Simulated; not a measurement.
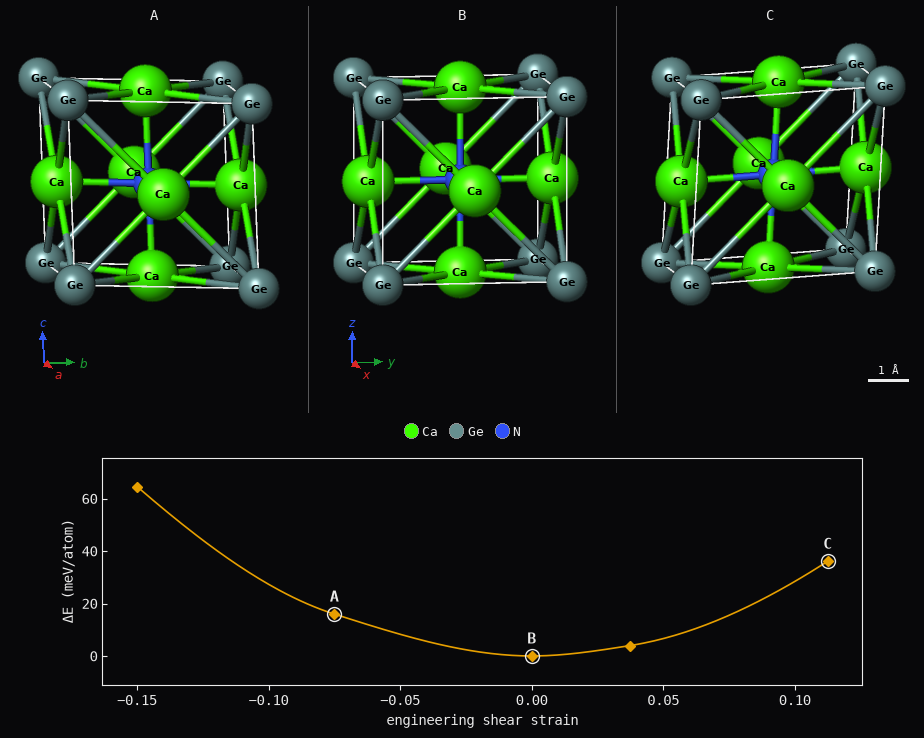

Energy scan for solid Ca3GeN (Pm-3m), in which the cell is strained in shear in the yz plane, with the atoms kept at their fractional coordinates. x, y and z are the Cartesian axes of the input. The lettered frames are marked on the plot. The picture is a ball-and-stick view of the cell of the calculation, seen along the a axis, with a slight tilt.

Method: DFT LDA, scalar-relativistic, plane waves, PAW. Set-up: plane-wave cutoff 420 eV; k-point mesh 10 × 10 × 10; occupations gaussian; smearing width 0.15 eV; no spin polarisation. Energies (free energies at the smearing named) are counted from the cell as listed in its source, which wasn't relaxed.

Question: Describe the profile.

Answer: The lowest computed point lies at the strain 0.00 (0.0 meV/atom). The end points stand at 64.6 meV/atom (−0.15) and 36.1 meV/atom (0.1125). The unrelaxed reference is under a pressure of −2.5 GPa. The distortion takes the space group from Pm-3m to Cmmm. At the strain −0.15 the cell of the drawing goes b 4.757 → 4.771 Å, c 4.757 → 4.771 Å, α 90.0° → 98.6°.

The computed points:

```csv
engineering shear strain,ΔE (meV/atom)
−0.1500,64.6
−0.0750,16.0
0.0000,0.0
0.0375,4.0
0.1125,36.1
```

Cost: 5 of the runs behind this (LDA single point; inputs of 5 atoms) needed 6.1 to 20 s of wall time each (median 19 s), on one thread (processor not recorded). The program was a development build.
